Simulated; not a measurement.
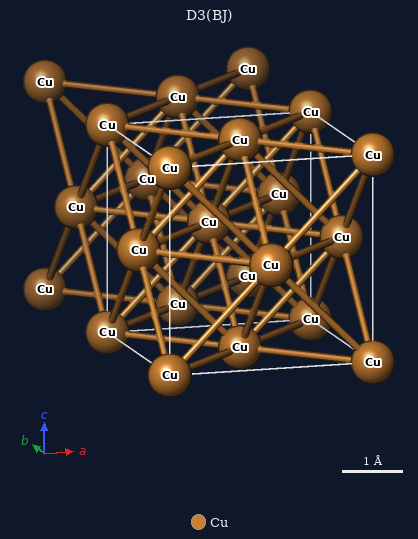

A crystal of Cu (set up in Fm-3m), relaxed (cell and atoms) with several dispersion corrections. The picture shows the result with D3(BJ). A ball-and-stick model of the conventional cell (4 times the calculation's cell), repeated 1 × 2 × 1 with one cell outlined, seen slightly off an axis. Lengths and directions refer to the drawn axes.

Computed with an electronic-structure code: r2SCAN, built-in PAW. (plane-wave cutoff 500 eV; k-point mesh 13 × 13 × 13; occupations fermi-dirac; smearing width 0.05 eV; no spin polarisation; cell and atoms relaxed; force threshold 0.01 eV/Å)

```csv
dispersion correction,volume (Å³/atom),a (Å)
D3(BJ),11.158,3.547
none,11.434,3.576
D3(BJ)-ATM,?,?
D4,11.276,3.560
rVV10,11.286,3.561
```

### One row is withheld. What does the calculation give there?

With D3(BJ)-ATM the volume falls between rVV10 (11.286) and none (11.434). The calculation gives 11.303 Å³/atom (a = 3.563 Å). In order of volume: D3(BJ) < D4 < rVV10 < D3(BJ)-ATM < none; the spread is 2.5 %.

Whether another phase lies lower wasn't checked.

Run times: 5 timed runs behind this took 3.5 to 4.8 s of wall time each (median 3.9 s), on 2 threads of Intel Xeon 6975P-C (Granite Rapids). For example: r2SCAN cell relaxation, 3.5 s; r2SCAN+D4 cell relaxation, 3.9 s; r2SCAN+D3(BJ) cell relaxation, 4.3 s. This isn't a like-for-like benchmark. The hosts were shared, and the program was a development build.
